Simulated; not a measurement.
Cell and atoms:

```
Mn O
1.0
     3.14238    0.00000    0.00000
     0.00000    3.14238    0.00000
     0.00000    0.00000    4.77730
Mn O
2 2
Direct
  0.00000 0.00000 0.00000
  0.50000 0.50000 0.50000
  0.50000 0.50000 0.00000
  0.00000 0.00000 0.50000
```

Interpret the file: composition, symmetry and coordination.

Answer. Formula: MnO. It belongs to space group I4/mmm (No. 139) and has a body-centred tetragonal lattice. The cell holds 4 atoms (2 Mn, 2 O), Z = 2. About every Mn there are six O in a distorted octahedral arrangement at 2.22 to 2.39 Å. O sits among six Mn in a distorted octahedral arrangement at 2.22 to 2.39 Å. The bonds build a three-dimensional framework.

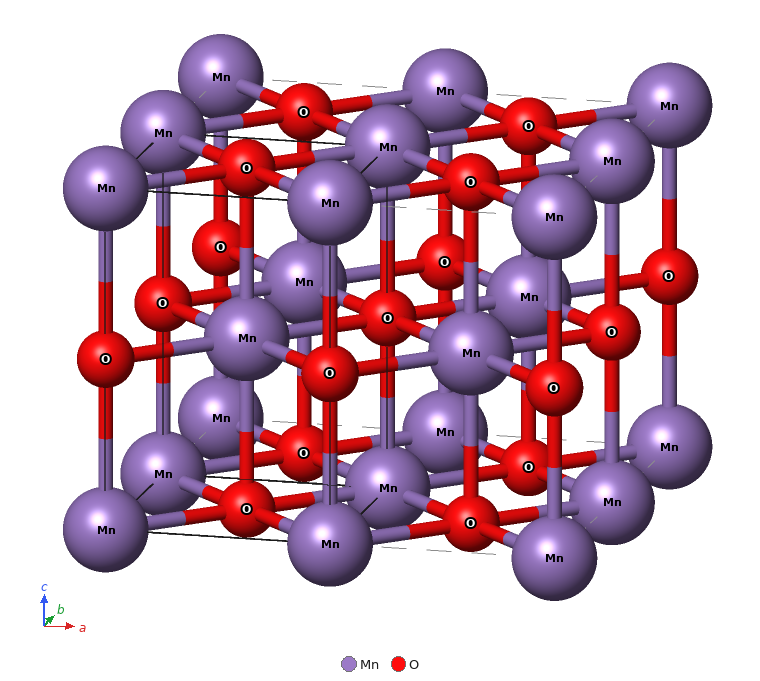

Ball-and-stick model, viewed slightly off an axis. The structure is repeated 2×2×1 times; solid lines mark one conventional unit cell. Colours: manganese light purple, oxygen red.

Starting structure: a structure as deposited in the Crystallography Open Database. The cell was then strained or its atoms displaced on purpose. The program was used for an electronic-structure calculation on it.

At this level of theory the run's own cell isn't at rest (stretched, at -13 GPa), so its distances can differ from those at equilibrium, the more so the softer the solid.

Time and hardware: the PBEsol single point behind this (2 atoms in its input) took 35 s (wall time) on one thread of Arm Neoverse V1, with a peak memory of 0.55 GiB. The command was `dft run input.yaml --threads 1 --pin off --max-ram 2560MiB --backend cpu --events-out ev --progress --plain --runs-dir out`. The host was shared, and the program was a development build.
